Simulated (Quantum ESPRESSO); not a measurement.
# WC: projected density-of-states run (part 2 of 2)

WC (Fm-3m, 2 atoms in the cell); Kohn-Sham DFT of a periodic cell, PBEsol, DFT+U, GBRV 1.5 PBEsol, no spin polarisation (Quantum ESPRESSO 7.5); cutoff 761.92 eV, 10×10×10 k-mesh, fermi-dirac of 0.05 eV. The structure derives from a Materials Project entry.

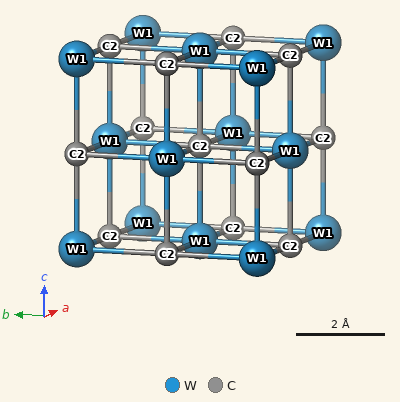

**Figure 1.** The structure (ball-and-stick view of the cell 4 times as large as that of the calculation, set on its symmetry axes, seen at an oblique angle; atoms are numbered from 1 in the order of the input). An atom can appear more than once, as a periodic image.

Output, continued
```
   -53.7254 -17.9274 -17.8072 -17.8072   7.1990  15.4302  17.6646  18.2929
    18.2929  21.3652  23.0185  23.0185  25.7156  31.1428  34.3558  38.5645
    39.1264  39.1264

          k = 0.3536 0.0707-0.0707 (   999 PWs)   bands (ev):

   -53.7165 -18.0415 -17.8358 -17.8347   7.8717  14.6546  16.7296  17.7764
    18.8240  21.9294  23.4705  24.2265  26.9791  32.0479  34.7923  36.0245
    37.6583  39.5963

          k = 0.4243 0.1414-0.1414 (  1005 PWs)   bands (ev):

   -53.7072 -18.1637 -17.8727 -17.8521   8.7191  14.0033  15.8982  16.8609
    19.6729  22.8427  23.7932  25.7892  28.2520  31.7319  32.8743  36.2233
    36.3284  41.6440

          k =-0.2121-0.4950 0.4950 (  1006 PWs)   bands (ev):

   -53.7010 -18.2382 -17.9170 -17.8501   9.5146  13.3387  15.5457  16.1056
    20.7657  23.0988  23.8894  27.6257  28.2453  30.8155  32.8019  35.6506
    35.7016  43.1117

          k =-0.1414-0.4243 0.4243 (  1004 PWs)   bands (ev):

   -53.7003 -18.2410 -17.9482 -17.8304   9.8695  12.9499  15.5631  15.6718
    22.0692  22.4338  23.5519  27.5108  29.5369  29.8100  33.8221  34.6736
    36.0123  42.9014

          k =-0.0707-0.3536 0.3536 (  1010 PWs)   bands (ev):

   -53.7054 -18.1803 -17.9452 -17.8005   9.3660  13.3929  15.5974  15.7685
    21.3991  22.8840  23.5110  25.8156  29.7567  30.4050  34.0489  34.7302
    37.2474  41.7366

          k = 0.0000-0.2828 0.2828 (   999 PWs)   bands (ev):

   -53.7142 -18.0929 -17.8935 -17.7718   8.4110  14.4207  15.8692  16.1572
    20.5065  22.6791  23.1842  24.4950  29.3939  30.2542  34.3630  34.9781
    39.3777  41.7802

          k = 0.4243 0.0000-0.0000 (  1018 PWs)   bands (ev):

   -53.7100 -18.0905 -17.8718 -17.8718   8.0783  14.5337  16.7687  18.4680
    18.4680  21.9209  24.0883  24.0883  27.1225  32.4230  34.1212  37.0939
    37.7197  37.7197

          k = 0.4950 0.0707-0.0707 (  1015 PWs)   bands (ev):

   -53.7026 -18.1666 -17.9119 -17.8942   8.4178  14.6422  16.1990  18.0718
    18.9399  22.7860  24.1547  24.4862  28.0346  30.8864  33.3763  37.0089
    37.4004  39.8681

          k =-0.1414-0.5657 0.5657 (  1008 PWs)   bands (ev):

   -53.6971 -18.2037 -17.9778 -17.8945   8.8502  14.6190  15.7764  17.1863
    19.6433  23.4226  24.0358  25.5913  28.0706  30.5749  32.8208  36.4028
    37.3336  41.8878

          k =-0.0707-0.4950 0.4950 (  1003 PWs)   bands (ev):

   -53.6958 -18.1788 -18.0537 -17.8726   9.3176  14.0769  15.6779  16.3946
    20.6619  22.8841  24.0435  26.8254  27.6558  31.5864  33.0893  34.6877
    37.8980  41.6270

          k =-0.0000-0.4243 0.4243 (  1007 PWs)   bands (ev):

   -53.6990 -18.1543 -18.0574 -17.8368   9.6107  13.4523  15.6455  15.8501
    22.0599  22.0861  24.1122  25.6171  29.5898  31.2655  33.4117  34.2560
    38.1599  40.5671

          k = 0.5657-0.0000 0.0000 (  1006 PWs)   bands (ev):

   -53.6973 -18.2164 -17.9239 -17.9239   8.2792  15.3009  16.1511  18.9386
    18.9386  22.4190  24.1937  24.1937  28.2130  29.0558  33.7794  38.3726
    38.3726  39.3656

          k =-0.0707-0.6364 0.6364 (  1005 PWs)   bands (ev):

   -53.6938 -18.2384 -17.9619 -17.9302   8.3849  15.7020  15.9147  18.4572
    19.1790  23.4149  24.0389  24.0707  27.5029  29.3338  33.4590  37.9030
    38.9004  41.0159

          k = 0.0000-0.5657 0.5657 (  1015 PWs)   bands (ev):

   -53.6933 -18.2040 -18.0322 -17.9107   8.7526  15.2005  15.8595  17.3873
    19.5640  23.4394  24.1892  25.5229  26.8068  30.7021  33.2658  36.1698
    39.2755  40.9514

          k =-0.7071 0.0000 0.0000 (   998 PWs)   bands (ev):

   -53.6924 -18.2632 -17.9437 -17.9437   8.2189  15.9341  16.0947  19.2255
    19.2255  22.6234  23.9902  23.9902  27.0990  28.9763  33.4816  39.4393
    39.4393  40.2199

          k = 0.2828 0.1414 0.0000 (  1000 PWs)   bands (ev):

   -53.7223 -17.9943 -17.8311 -17.7766   7.5408  15.2243  16.8359  17.1087
    19.4036  21.6904  22.9523  23.7439  27.0033  30.9909  34.4363  36.2600
    39.7926  40.4209

          k = 0.3536 0.2121-0.0707 (  1008 PWs)   bands (ev):

   -53.7123 -18.1202 -17.8770 -17.7970   8.4979  14.1956  15.9991  16.3877
    20.1637  22.5186  23.3864  25.2177  28.6145  31.0504  34.2135  35.0385
    37.9717  41.2967

          k =-0.2828-0.4243 0.5657 (  1014 PWs)   bands (ev):

   -53.7041 -18.2251 -17.9006 -17.8215   9.4845  13.2308  15.5364  15.8744
    21.1463  22.8887  23.6686  27.0391  28.7510  30.7846  33.7776  34.6375
    36.2982  42.8018

          k =-0.2121-0.3536 0.4950 (  1012 PWs)   bands (ev):

   -53.7009 -18.2653 -17.9069 -17.8330   9.9895  12.7415  15.4773  15.6182
    22.1152  22.4240  23.7292  28.0489  28.9873  29.9147  33.8133  35.0279
    35.1622  43.6727

          k = 0.4243 0.1414-0.0000 (  1013 PWs)   bands (ev):

   -53.7084 -18.1186 -17.8991 -17.8483   8.4028  14.3279  16.2890  17.2216
    19.3742  22.7193  24.0171  24.4020  27.9647  32.3770  33.1089  35.5653
    38.2118  39.6236

          k =-0.2121-0.4950 0.6364 (  1014 PWs)   bands (ev):

   -53.7010 -18.1824 -17.9529 -17.8702   8.9770  14.1359  15.7926  16.5852
    20.1858  23.2871  23.9740  25.3419  28.5886  31.6459  32.5238  35.3291
    37.5996  41.4181

          k =-0.1414-0.4243 0.5657 (  1009 PWs)   bands (ev):

   -53.6972 -18.2044 -17.9984 -17.8752   9.4307  13.8088  15.6260  16.1552
    21.1106  22.7336  23.8784  27.1153  27.7842  31.3922  33.2220  35.0928
    36.7766  42.5036

          k =-0.0707-0.3536 0.4950 (  1010 PWs)   bands (ev):

   -53.6985 -18.1853 -18.0167 -17.8546   9.5551  13.5639  15.6315  15.9148
    21.8154  22.2916  23.8851  26.2131  28.8497  31.4175  33.8470  34.1486
    37.3369  41.4974

          k = 0.0000-0.2828 0.4243 (  1011 PWs)   bands (ev):

   -53.7042 -18.1559 -17.9702 -17.8224   9.1801  13.7096  15.8064  15.9053
    20.9060  23.1809  23.9378  24.9198  29.2863  31.3419  33.8337  34.2049
    38.1653  40.9312

          k =-0.1414-0.5657 0.7071 (  1009 PWs)   bands (ev):

   -53.6971 -18.2037 -17.9539 -17.9172   8.5680  15.0909  15.9104  17.5181
    19.6629  23.4452  24.1794  24.1960  28.2217  29.9801  33.3552  36.6336
    38.3495  40.7908

          k =-0.0707-0.4950 0.6364 (  1011 PWs)   bands (ev):

   -53.6941 -18.1927 -18.0202 -17.9215   8.8672  15.1341  15.7498  16.7329
    20.3207  23.3398  24.0369  25.2303  27.2235  31.2552  33.3063  35.9263
    38.4044  41.9102

          k = 0.0000-0.4243 0.5657 (  1008 PWs)   bands (ev):

   -53.6947 -18.1274 -18.1056 -17.8948   9.2578  14.4043  15.6782  16.2662
    21.0714  22.6354  24.1885  26.0704  27.2881  32.6979  33.5123  34.1550
    38.4069  40.7695

          k =-0.7071 0.1414 0.0000 (  1004 PWs)   bands (ev):

   -53.6927 -18.2331 -17.9747 -17.9456   8.4891  15.7701  15.9633  17.5425
    19.8938  23.7973  23.9369  23.9934  27.0371  29.9976  33.4078  37.4747
    39.2634  41.5423

          k =-0.1414-0.4243 0.7071 (  1025 PWs)   bands (ev):

   -53.6961 -18.1660 -18.0318 -17.9025   9.1714  14.4745  15.6582  16.1932
    21.1856  22.8133  24.1582  25.1732  27.9648  32.2832  33.3053  34.7468
    38.0185  41.1911

          k =-0.0707-0.3536 0.6364 (  1012 PWs)   bands (ev):

   -53.6943 -18.1397 -18.0763 -17.9206   9.2423  14.6344  15.6401  16.0481
    21.9353  22.1136  24.0139  25.9137  26.9370  33.3374  33.5281  34.5894
    37.5117  41.8395

          k =-0.7071 0.2828 0.0000 (  1020 PWs)   bands (ev):

   -53.6930 -18.1540 -18.0553 -17.9486   9.0216  15.6176  15.7037  15.7180
    21.3913  22.9240  23.9987  25.0080  26.7353  32.7184  33.8207  35.2974
    38.0239  41.3849

     the Fermi energy is    21.7735 ev

!    total energy              =    -170.30626779 Ry
     estimated scf accuracy    <          4.0E-11 Ry
     smearing contrib. (-TS)   =      -0.00048504 Ry
     internal energy E=F+TS    =    -170.30578275 Ry

     The total energy is F=E-TS. E is the sum of the following terms:
     one-electron contribution =     -10.58112298 Ry
     hartree contribution      =      16.76040781 Ry
     xc contribution           =     -44.65071552 Ry
     ewald contribution        =    -132.01662479 Ry
     Hubbard energy            =       0.18227273 Ry

     convergence has been achieved in  10 iterations

     negative rho (up, down):  6.545E-02 0.000E+00

     Forces acting on atoms (cartesian axes, Ry/au):

     atom    1 type  1   force =     0.00000000   -0.00000000    0.00000000
     atom    2 type  2   force =    -0.00000000    0.00000000   -0.00000000

     Total force =     0.000000     Total SCF correction =     0.000000

     Computing stress (Cartesian axis) and pressure

     negative rho (up, down):  6.545E-02 0.000E+00
          total   stress  (Ry/bohr**3)                   (kbar)     P=      -90.65
  -0.00061622  -0.00000000  -0.00000000          -90.65       -0.00       -0.00
  -0.00000000  -0.00061622  -0.00000000           -0.00      -90.65       -0.00
  -0.00000000  -0.00000000  -0.00061622           -0.00       -0.00      -90.65

=------------------------------------------------------------------------------=
   JOB DONE.
=------------------------------------------------------------------------------=
```

File projwfc.out
```
This program is part of the open-source Quantum ESPRESSO suite
     for quantum simulation of materials; please cite
         "P. Giannozzi et al., J. Phys.:Condens. Matter 21 395502 (2009);
         "P. Giannozzi et al., J. Phys.:Condens. Matter 29 465901 (2017);
         "P. Giannozzi et al., J. Chem. Phys. 152 154105 (2020);
          URL
     in publications or presentations arising from this work. More details at

     ./tmp/pwscf.save/

     IMPORTANT: XC functional enforced from input :
     Exchange-correlation= PBESOL
                           (   1   4  10   8   0   0   0)
     Any further DFT definition will be discarded
     Please, verify this is what you really want

     G-vector sticks info
     --------------------
     sticks:   dense  smooth     PW     G-vecs:    dense   smooth      PW
     Sum        1069     517    163                22899     7991    1459

     Using Slab Decomposition

     negative rho (up, down):  6.545E-02 0.000E+00

     Optimized tetrahedron method (read from file)
     [opt_tetra]  Optimized tetrahedron method is used.

     Calling projwave ....
     Subspace diagonalization in iterative solution of the eigenvalue problem:
     a serial algorithm will be used

  Problem Sizes
  natomwfc =           17
  nbnd     =           18
  nkstot   =          120
  npwx     =         1025
  nkb      =           34

     Atomic states used for projection
     (read from pseudopotential files):

     state #   1: atom   1 (W  ), wfc  1 (l=0 m= 1)
     state #   2: atom   1 (W  ), wfc  2 (l=1 m= 1)
     state #   3: atom   1 (W  ), wfc  2 (l=1 m= 2)
     state #   4: atom   1 (W  ), wfc  2 (l=1 m= 3)
     state #   5: atom   1 (W  ), wfc  3 (l=2 m= 1)
     state #   6: atom   1 (W  ), wfc  3 (l=2 m= 2)
     state #   7: atom   1 (W  ), wfc  3 (l=2 m= 3)
     state #   8: atom   1 (W  ), wfc  3 (l=2 m= 4)
     state #   9: atom   1 (W  ), wfc  3 (l=2 m= 5)
     state #  10: atom   1 (W  ), wfc  4 (l=0 m= 1)
     state #  11: atom   1 (W  ), wfc  5 (l=1 m= 1)
     state #  12: atom   1 (W  ), wfc  5 (l=1 m= 2)
     state #  13: atom   1 (W  ), wfc  5 (l=1 m= 3)
     state #  14: atom   2 (C  ), wfc  1 (l=0 m= 1)
     state #  15: atom   2 (C  ), wfc  2 (l=1 m= 1)
     state #  16: atom   2 (C  ), wfc  2 (l=1 m= 2)
     state #  17: atom   2 (C  ), wfc  2 (l=1 m= 3)

[... projections at each k point ...]
Lowdin Charges:

     Atom #   1: total charge =  13.7463, s =  2.2513,
     Atom #   1: total charge =  13.7463, p =  6.9216, pz=  2.3072, px=  2.3072, py=  2.3072,
     Atom #   1: total charge =  13.7463, d =  4.5734, dz2=  0.8734, dxz=  0.9422, dyz=  0.9422, dx2-y2=  0.8734, dxy=  0.9422,
     Atom #   2: total charge =   4.2218, s =  1.0042,
     Atom #   2: total charge =   4.2218, p =  3.2176, pz=  1.0725, px=  1.0725, py=  1.0725,
     Atom #   2: total charge =   4.2218, d =  0.0000, dz2=  0.0000, dxz=  0.0000, dyz=  0.0000, dx2-y2=  0.0000, dxy=  0.0000,
     Spilling Parameter:   0.0018

=------------------------------------------------------------------------------=
   JOB DONE.
=------------------------------------------------------------------------------=
```

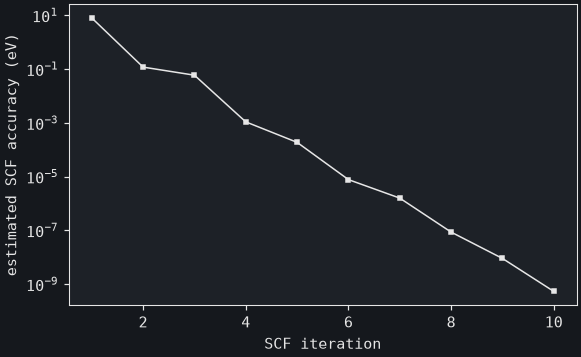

**Figure 2.** Convergence of the self-consistent field: estimated SCF accuracy against the iteration. The field takes 10 iterations in all.

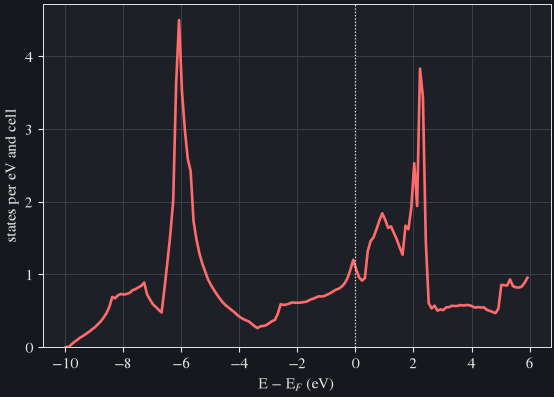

**Figure 3.** Density of states from the levels on the mesh of the run, whose fine structure reflects that mesh, with energies from the Fermi level of the run. At the top of the window the curve may fall because the computed bands end.

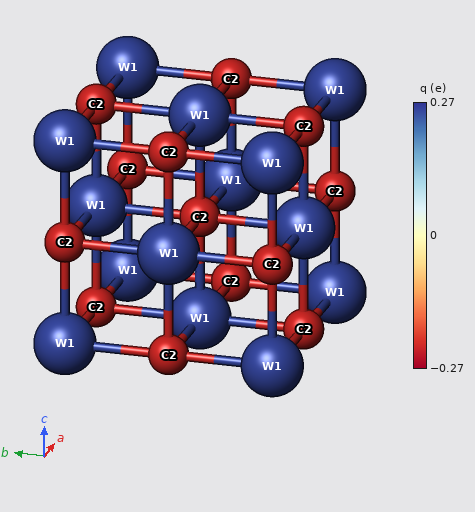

**Figure 4.** Löwdin charges, as the colour of each atom (ball-and-stick view of the cell 4 times as large as that of the calculation, set on its symmetry axes, seen at an oblique angle; atoms are numbered from 1 in the order of the input). By element: W +0.25 and C −0.22 e.

This output came from the following input.

Input
```
&CONTROL
  calculation = 'scf'
  prefix = 'pwscf'
  outdir = './tmp'
  pseudo_dir = './pseudo'
  tprnfor = .true.
  tstress = .true.
  disk_io = 'low'
/
&SYSTEM
  ibrav = 0
  nat = 2
  ntyp = 2
  ecutwfc = 56
  ecutrho = 448
  nbnd = 18
  occupations = 'smearing'
  smearing = 'fd'
  degauss = 0.00367493
/
&ELECTRONS
  conv_thr = 4d-10
  electron_maxstep = 120
  mixing_beta = 0.3
/
ATOMIC_SPECIES
W    183.8400 w_pbesol_v1.2.uspp.F.UPF
C     12.0110 c_pbesol_v1.2.uspp.F.UPF
CELL_PARAMETERS angstrom
   0.0000000000    2.1926840000    2.1926840000
   2.1926840000    0.0000000000    2.1926840000
   2.1926840000    2.1926840000    0.0000000000
ATOMIC_POSITIONS angstrom
W      0.0000000000    0.0000000000    0.0000000000
C      2.1926840000    2.1926840000    2.1926840000
K_POINTS automatic
10 10 10 0 0 0
HUBBARD {ortho-atomic}
U W-5d 2.0
```

File nscf.in
```
&CONTROL
  calculation = 'nscf'
  prefix = 'pwscf'
  outdir = './tmp'
  pseudo_dir = './pseudo'
  disk_io = 'low'
/
&SYSTEM
  ibrav = 0
  nat = 2
  ntyp = 2
  ecutwfc = 56
  ecutrho = 448
  nbnd = 18
  occupations = 'tetrahedra_opt'
/
&ELECTRONS
  conv_thr = 1d-08
  electron_maxstep = 120
  mixing_beta = 0.3
  startingwfc = 'random'
/
ATOMIC_SPECIES
W    183.8400 w_pbesol_v1.2.uspp.F.UPF
C     12.0110 c_pbesol_v1.2.uspp.F.UPF
CELL_PARAMETERS angstrom
   0.0000000000    2.1926840000    2.1926840000
   2.1926840000    0.0000000000    2.1926840000
   2.1926840000    2.1926840000    0.0000000000
ATOMIC_POSITIONS angstrom
W      0.0000000000    0.0000000000    0.0000000000
C      2.1926840000    2.1926840000    2.1926840000
K_POINTS automatic
15 15 15 0 0 0
HUBBARD {ortho-atomic}
U W-5d 2.0
```

File projwfc.in
```
&PROJWFC
  prefix = 'pwscf'
  outdir = './tmp'
  filpdos = 'p'
  Emin = 7
  Emax = 32
  DeltaE = 0.05
/
```

Command:
```bash
OMP_NUM_THREADS=1 mpirun -n 2 pw.x -nk 2 -in pw.in > pw.out
OMP_NUM_THREADS=1 mpirun -n 2 pw.x -nk 2 -in nscf.in > nscf.out
OMP_NUM_THREADS=1 mpirun -n 1 projwfc.x -in projwfc.in > projwfc.out
```

Results in brief

```json
{"quantity": "outcome", "value": "converged"}
{"quantity": "space group (tolerance 0.01 Å)", "value": "Fm-3m (225)"}
{"quantity": "electrons treated", "value": "18"}
{"quantity": "free energy", "value": "−2317.1348 eV"}
{"quantity": "Fermi energy", "value": "21.773 eV"}
{"quantity": "gap on the k-point mesh", "value": "none (metallic)"}
{"quantity": "pressure", "value": "−9.06 GPa"}
{"quantity": "largest force (length of the vector)", "value": "under 0.001 eV/Å"}
{"quantity": "hardware", "value": "2 threads of Arm Neoverse V1, 24 GiB of memory available, shared host"}
{"quantity": "wall time", "value": "34 s (CPU time 65 s)"}
{"quantity": "peak memory", "value": "0.28 GiB"}
```

Notes on the run: negative rho. Spin–orbit coupling is left out, which matters for W. The cell is under a tension of 9.1 GPa at this level, so it is not at its volume of zero pressure.
